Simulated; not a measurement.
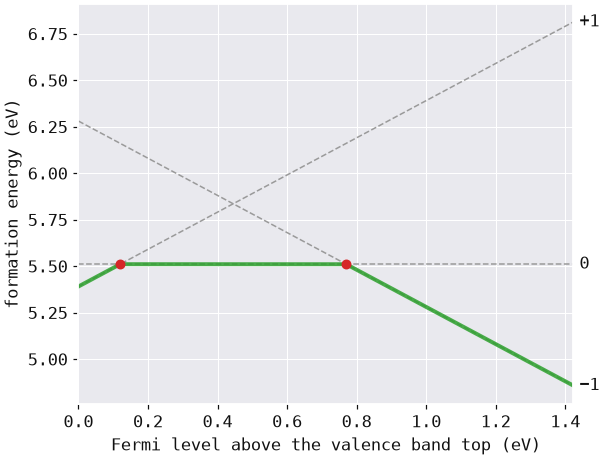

Plotted: formation energy of each charge state against the Fermi level for substitution (removed Mo, added Se) in MoSe₂. The thick line follows the lowest charge state; the axis spans the host's computed gap.

Cell as given: a = 7.737 Å, b = 7.737 Å, c = 7.737 Å, α = 24.79°, β = 24.79°, γ = 24.79°; 3 atoms.

Calculation: charge states of a point defect in a periodic supercell, each relaxed, energies over the elements' standard states with the Fermi level at the host's valence band top, point-charge and potential alignment terms added, no band filling term, levels over that top; plane waves with PAW datasets; energies extrapolated to zero smearing. Level: PBE, allowed.

host atoms in supercell 39; wave cutoff 420 eV; k mesh 2×2×2; occupations Gaussian; smearing width 0.01 eV; k shift (0.5, 0.5, 0.5) (mesh steps); start displacement 0 Å; defect kind substitution; removed element Mo; added element Se; defect place (0.6668, 0.6668, 0.6668) (fraction of the host cell vector); host gap 1.423 eV; static dielectric xx yy zz (15.01, 15.01, 4.16).

Where do the charge transition levels lie?

The stable charge changes at 0.12 eV (+1/0) and 0.77 eV (0/−1) above the valence band top.

Which charge is stable in p-type, intrinsic and n-type conditions?

Of the charges run, the lowest is +1 at the valence band top, 0 at mid-gap and −1 at the conduction band bottom, 1.42 eV higher.

Limits of the calculation: a crossing between the sampled k points may be missed; charged cell in a neutralising background; coarse k mesh; potential alignment in doubt; small supercell; symmetry that the supercell leaves at the site kept.

The computed values:

| charge | formation energy with the Fermi level at the valence band top (eV) |
| --- | --- |
| +1 | 5.39 |
| 0 | 5.51 |
| −1 | 6.28 |

Wall-clock times with 39 atoms in the input: PBE single point, 51 s on 4 threads of Intel Xeon at 2.5 GHz (Skylake/Cascade Lake); PBE relaxation (3 runs), 2.8 to 5.9 min each on 4 threads of AMD EPYC 7B13 (Zen 3). Launch command: `dft run input.yaml --threads 4 --pin off --max-ram 10240MiB --backend cpu --events-out ev --progress --plain --runs-dir out`. Each time covers all that its run computed. The machines were shared, and the program was a development build.
